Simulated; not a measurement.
Take the following structure.

```xyz
2
Lattice="2.5313 0.0000 0.0000 -1.2656 2.1921 0.0000 0.0000 0.0000 4.4623" Properties=species:S:1:pos:R:3 pbc="T T T"
Ir    1.2656    0.7307    3.3467
Ir    0.0000    1.4614    1.1156
```

**Summarise the structure in words.**

The element is iridium. The structure has P6_3/mmc (No. 194) symmetry and a primitive hexagonal lattice. The structure type is hexagonal close-packed (Mg type). The cell holds two atoms. Ir bonds to twelve Ir in an anticuboctahedral arrangement at 2.53 to 2.67 Å. The bonds build a three-dimensional framework.

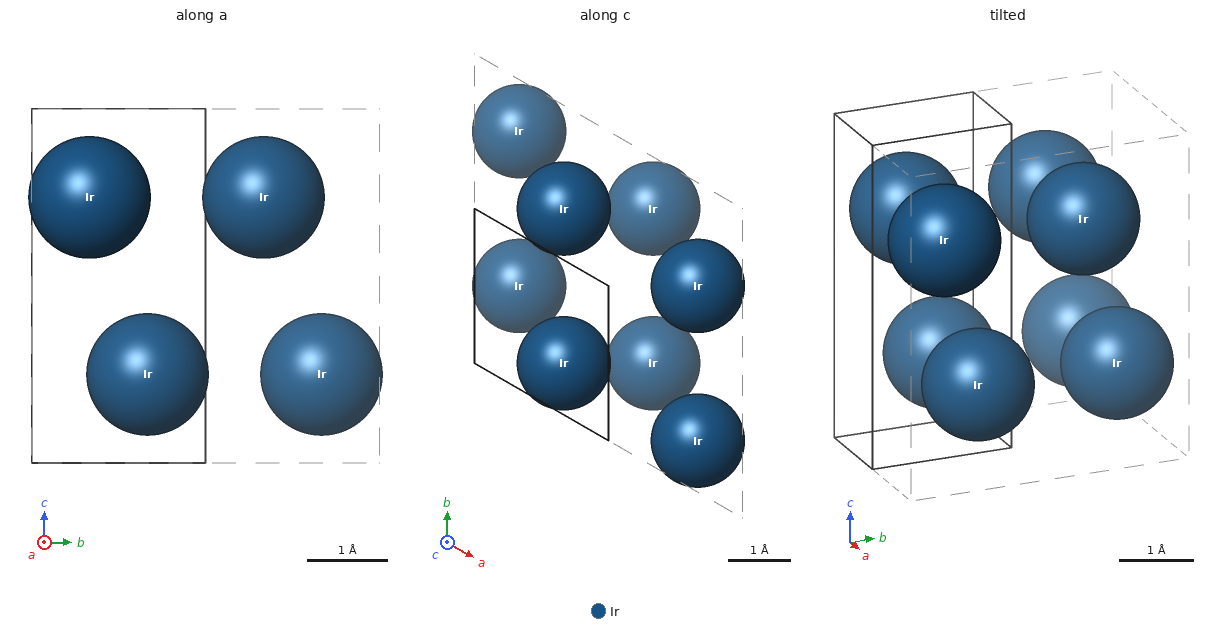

Spheres-only model, viewed along the a axis, along the c axis and slightly off an axis. The conventional unit cell (solid box) is repeated to 2×2×1 cells.

The structure was taken from a structure listed in the Materials Project. The cell was then strained or its atoms displaced on purpose. It was the input of a calculation with the program.

At this level of theory the run's own cell isn't at rest (compressed, at 73 GPa), so its distances can differ from those at equilibrium, the more so the softer the solid.

Timing: the PBEsol single point behind this (2 atoms in its input) needed 6.3 s of wall time on one thread of Arm Neoverse V1, with a peak memory of 0.37 GiB. Launch command: `dft run input.yaml --threads 1 --pin off --max-ram 2560MiB --backend cpu --events-out ev --progress --plain --runs-dir out`. The host was shared with other jobs. The program was a development build.
